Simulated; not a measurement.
CaCd2As2, space group P-3m1 (No. 164), a = 4.372 Å, b = 4.372 Å, c = 7.075 Å, α = 90.00°, β = 90.00°, γ = 120.00°

| site | Wyckoff | x | y | z |
| --- | --- | --- | --- | --- |
| Ca | 1a | 0.0000 | 0.0000 | 0.0000 |
| Cd | 2d | 0.3333 | 0.6667 | 0.6335 |
| As | 2d | 0.3333 | 0.6667 | 0.2345 |

Source: the end point of a relaxation with DFT, PBEsol, plane waves, PAW.

### Describe the coordination of Cd.

CdAs4: an essentially ideal tetrahedron (coordination number 4, S = 0.06; next best see-saw, S = 9.4). Bonds: 3 × Cd–As 2.69 Å and 1 × Cd–As 2.82 Å. The next neighbour, not counted, lies at 3.15 Å.

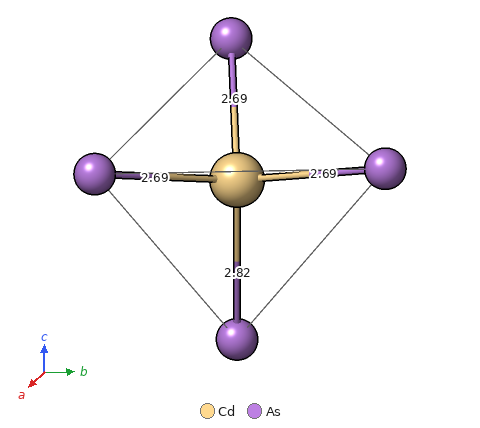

The polyhedron about Cd. The shape measure S (0 to 100) is the computed least-squares distance from an ideal polyhedron; S = 0 means ideal.
